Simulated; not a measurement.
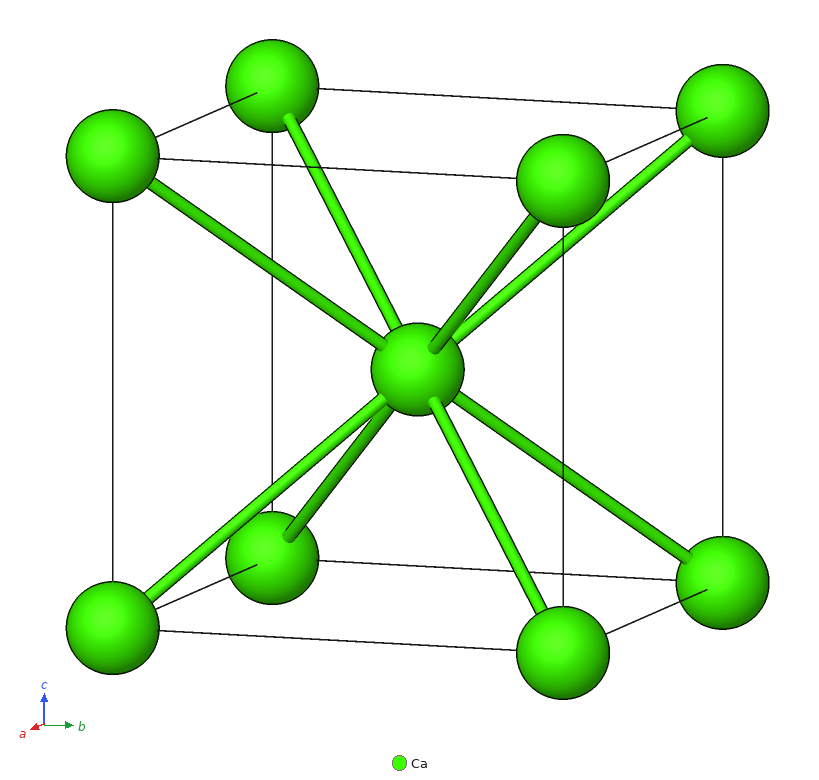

Figure: ball-and-stick view slightly off an axis. Thin lines show the conventional unit cell, with boundary atoms drawn in all their periodic places.

Cell constants: a = 4.48 Å, b = 4.48 Å, c = 4.48 Å, α = 90.00°, β = 90.00°, γ = 90.00°.

How many atoms does the cell contain?

2 (calcium), counting shared atoms by their share.

Which of the 230 space groups is it?

Im-3m (No. 229), with Ca on 2a.

What structure family is shown?

Body-centred cubic (W type).

The initial geometry was a measured structure from the Crystallography Open Database. Earlier steps of the study may have refined or changed the cell and positions. It was run through an electronic-structure code as a DFT input.

Cost: the run behind this needed 8.3 s (wall time) on one thread (processor not recorded). The program was a development build.
